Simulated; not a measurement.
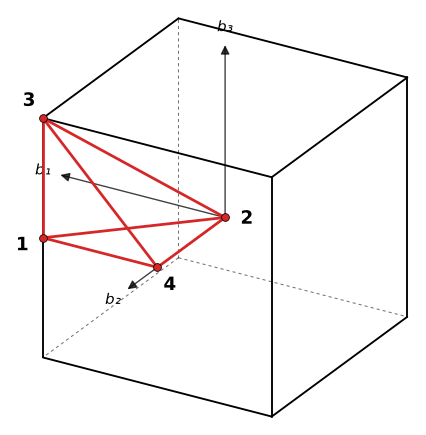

For Sn, the end point of a relaxation with the program, DFT, r2SCAN, plane waves (500 eV) with PAW, scalar-relativistic; the starting structure was generated, so it need not be a known form of this composition: the first Brillouin zone of a simple cubic lattice (cP; extended symbol cP2) is drawn with its special points numbered. Geometry calculated from the standardised cell; symmetry tolerance 0.002 Å.

a = 6.076 Å, b = 6.076 Å, c = 6.076 Å, α = 90.00°, β = 90.00°, γ = 90.00°.

Labels and path follow the convention of Hinuma et al. (2017), as computed by seekpath; the arrows show the directions of the reciprocal primitive vectors b₁, b₂, b₃, in which coordinates are given.

### Give the label and coordinates of each numbered point.

```tsv
no.	label	coordinates
1	M	(1/2, 1/2, 0)
2	Γ	(0, 0, 0)
3	R	(1/2, 1/2, 1/2)
4	X	(0, 1/2, 0)
```

Timing: the r2SCAN relaxation behind this (8 atoms in its input) took 27 s of wall time on 2 threads (processor not recorded). The program was a development build.
